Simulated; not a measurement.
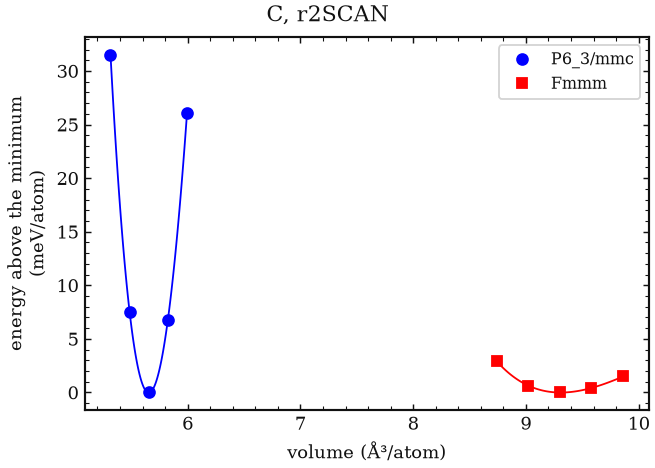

The figure shows the energy above the minimum against volume, with one curve for each structure, for C. Each energy curve has its own zero, so the curves don't rank the structures.

How it was computed, with an electronic-structure code: third-order Birch-Murnaghan fit to density functional energies at scaled volumes of the given relaxed cell, shape and atoms relaxed at each volume (as far as symmetry leaves them free); energies count from the fitted minimum; plane waves with PAW datasets, Γ-centred k mesh. Level: r2SCAN, no spin polarisation.

- wave cutoff: 500 eV
- occupations: Gaussian
- smearing width: 0.02 eV

Settings that differ: P6_3/mmc: k mesh 12×12×6; Fmmm: k mesh 14×14×14.

### Order the curves by fitted equilibrium volume, smallest first.

P6_3/mmc 5.656, Fmmm 9.308 Å³/atom.

### Order the curves by fitted bulk modulus, smallest first.

Fmmm 20, P6_3/mmc 451 GPa.

Caveats: a crossing between the sampled k points may be missed (Fmmm); pressure derivative unusual (Fmmm).

Timing: 10 of the runs behind this (inputs of 2 to 4 atoms) needed 7.8 to 39 s of wall time each (median 15 s), on one thread of Intel Xeon 6975P-C (Granite Rapids) or Intel Xeon Platinum 8488C (Sapphire Rapids). The hosts were shared with other jobs. The program was a development build.
